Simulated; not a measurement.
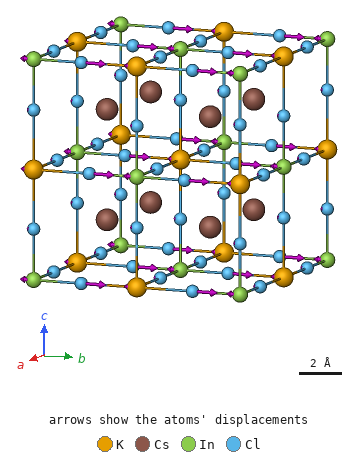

Phonons of crystalline Cs$_{2}$KInCl$_{6}$, at the zone centre. The optical levels lie at 38i (×3), 28 (×3), 29 (×3), 69 (×3), 101 (×3), 117 (×3), 161 (×3), 209 (×2), 268 (×3), 288 cm⁻¹. One mode is drawn. The purple arrows are the displacements of the atoms (eigenvector over the root of the mass), of arbitrary overall length and sign. The picture is a ball-and-stick view of the conventional cell (4 times the calculation's cell), seen slightly off an axis. Lengths and directions refer to the drawn axes. Only the shorter bonds are drawn.

Theory: DFT PBEsol, scalar-relativistic, plane waves, PAW. (plane-wave cutoff 420 eV; k-point mesh 4 × 4 × 4; occupations gaussian; smearing width 0.05 eV; no spin polarisation)

Frequencies are those without the non-analytic (LO–TO) term.

> Which of these frequencies is the drawn mode's?

The level at 268 cm⁻¹. This is the T₁u mode (triply degenerate; one member of the set is drawn), optical level 9 of 10, counted from below (1 lower level is imaginary, so the structure is unstable), infrared-active by symmetry. The Cs atoms stay at rest; all motion is along b; it stretches the shortest Cl–In bonds (2.51 Å); the kinetic energy is shared as Cl 78 %, In 19 %, K 3 %.

Timing: the PBEsol phonon run behind this took 69 s (wall time) on 2 threads of Arm Neoverse V1, with a peak memory of 0.77 GiB. Launch command: `dft run input.yaml --threads 2 --pin off --max-ram 5120MiB --backend cpu --events-out ev --progress --plain --runs-dir out`. The host was shared, so the time is rough. The program was a development build.
